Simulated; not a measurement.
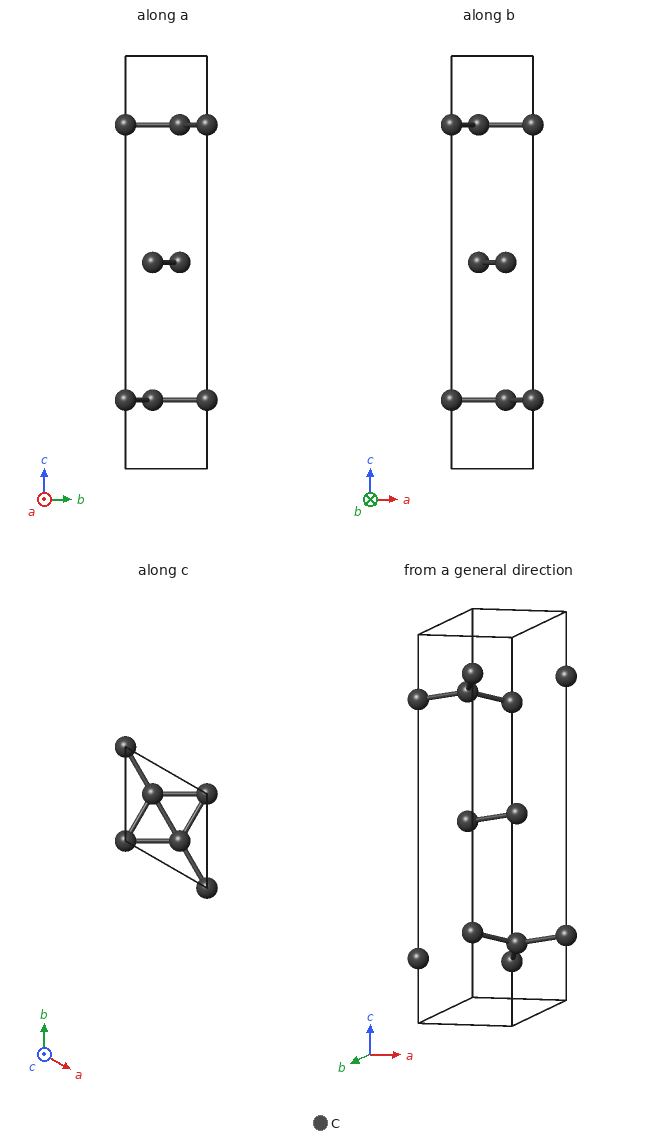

We look at a ball-and-stick model of the crystal along the a axis, along the b axis, along the c axis and from a general direction. The frame is the conventional unit cell; atoms at its boundary are shown with their periodic copies.

**How many atoms count towards one cell?**

6 (carbon), counting shared atoms by their share.

**How many neighbours does C have, and of what kind?**

Each C has three C in a trigonal planar arrangement.

**How do the bonded atoms link up through the crystal?**

The contacts within bonding distance build C layers parallel to (001).

Provenance: a structure based on an entry of the Crystallography Open Database. Earlier steps of the study may have refined or changed the cell and positions. The program was used for an electronic-structure calculation on it.

A run of the PBEsol single point behind this (2 atoms in its input) took 35 s of wall time on one thread of Intel Xeon at 2.5 GHz (Skylake/Cascade Lake), with a peak memory of 0.38 GiB. The host was shared, so the time is rough. The program was a development build.
